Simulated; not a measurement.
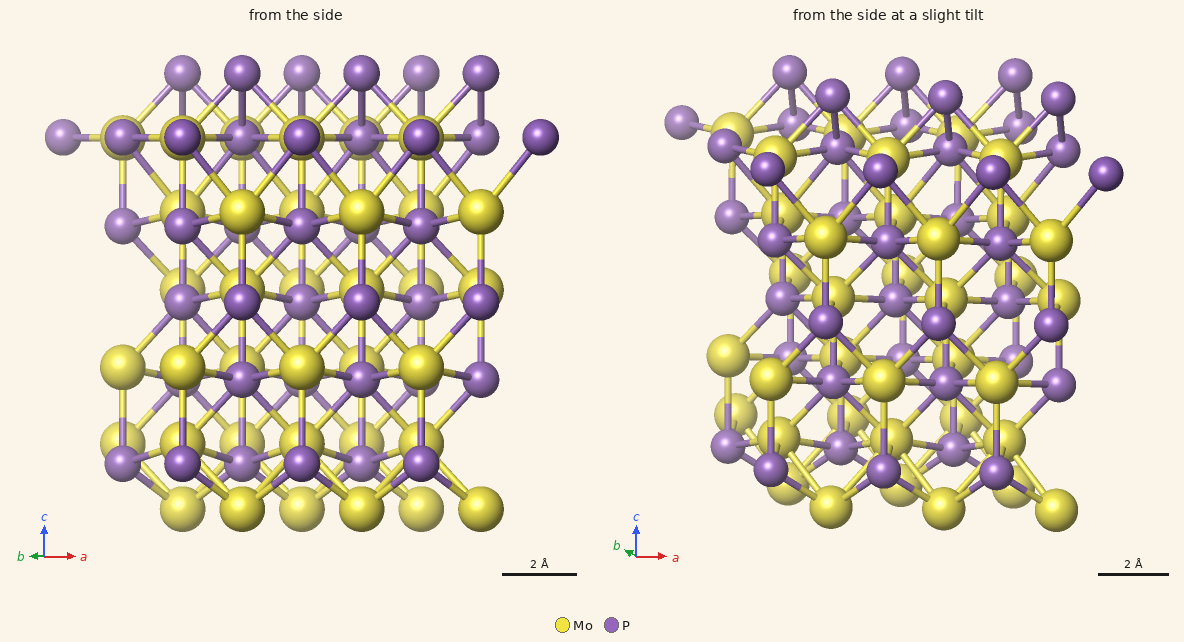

A ball-and-stick picture of a periodic slab, seen from the side and from the side at a slight tilt. The surface normal points up in side views; the vacuum is left out. 3×2 cells are drawn in the plane, with atoms at the edges repeated.

The cell holds 6 Mo, 6 P. The slab was cut from bulk MoP (P-6m2).

Which atoms form the outer planes?

The top face ends in P, the bottom face in Mo. The faces differ, so the slab can carry a dipole.

What is the thickness of the slab?

About 12 Å from the lowest to the highest atom.

Name the surface by its Miller indices.

(1 0 1).

Results below were computed with DFT PBE, scalar-relativistic, plane waves, PAW; the settings were plane waves up to 420 eV, the zone sampled with 11×8×1 points, Gaussian smearing of 0.1 eV, no spin polarisation.

Work functions?

5.31 eV at the top and 3.62 eV at the bottom.

Its origin is a structure based on an entry of the Crystallography Open Database, from which, or from its relaxed cell, a slab was cut. The atoms were relaxed in a fixed cell with DFT PBE, scalar-relativistic, plane waves, PAW.

Time and hardware: the PBE relaxation behind this (12 atoms in its input) took 17 min of wall time on one thread of Intel Xeon 6975P-C (Granite Rapids), with a peak memory of 1.1 GiB. Command: `dft run input.yaml --threads 1 --pin off --max-ram 2560MiB --backend cpu --events-out ev --progress --plain --runs-dir out`. The host was shared with other jobs. The program was a development build.
